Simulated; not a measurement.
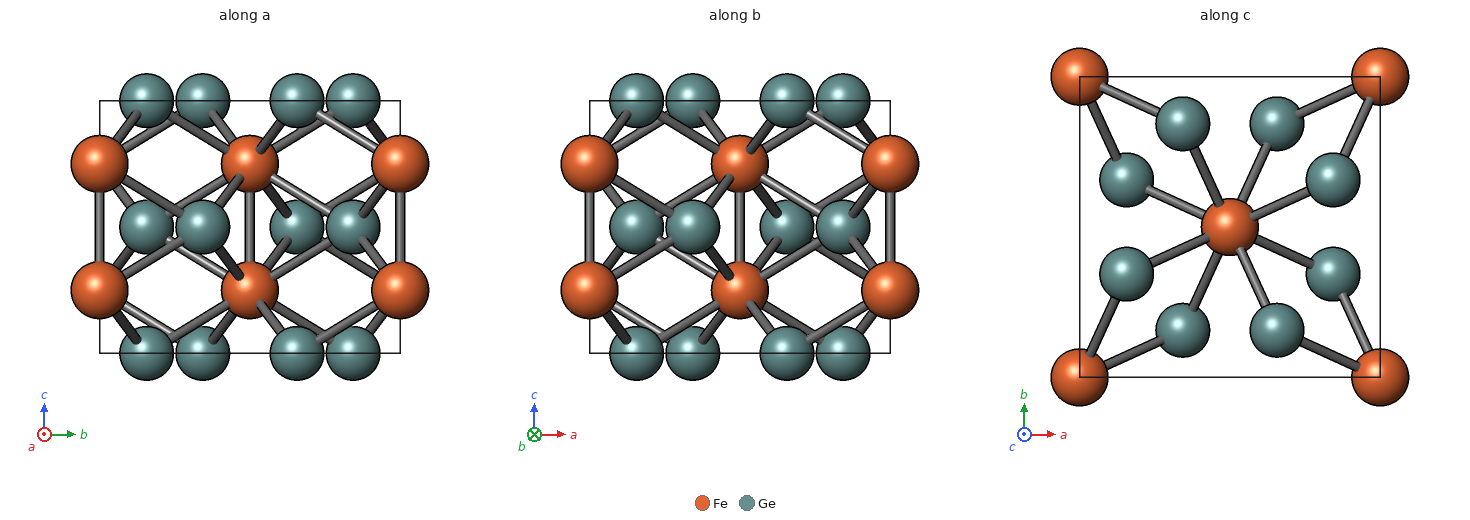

This ball-and-stick model is shown along the a axis, along the b axis and along the c axis. Thin lines show the conventional unit cell, with boundary atoms drawn in all their periodic places.

Size of the cell: a = 5.807 Å, b = 5.807 Å, c = 4.880 Å, α = 90.00°, β = 90.00°, γ = 90.00°.

Bond cut-offs: Fe–Fe up to 2.81 Å, Fe–Ge up to 3.16 Å, Ge–Ge up to 2.78 Å (cut-off distances).

The composition is FeGe₂.

**To which lattice type does it belong?**

Body-centred tetragonal.

**Space group?**

I4/mcm (No. 140), with Fe on 4a and Ge on 8h.

**Describe the connectivity.**

The bonds build a three-dimensional framework.

The cell started as a structure listed in the Materials Project. Earlier steps of the study may have refined or changed the cell and positions. It went into a calculation with the program.

A run of the PBEsol single point behind this (12 atoms in its input) needed 3.6 min of wall time on one thread of Intel Xeon Platinum 8259CL (Skylake/Cascade Lake), with a peak memory of 1.5 GiB. The host was shared, so the time is rough. The program was a development build.
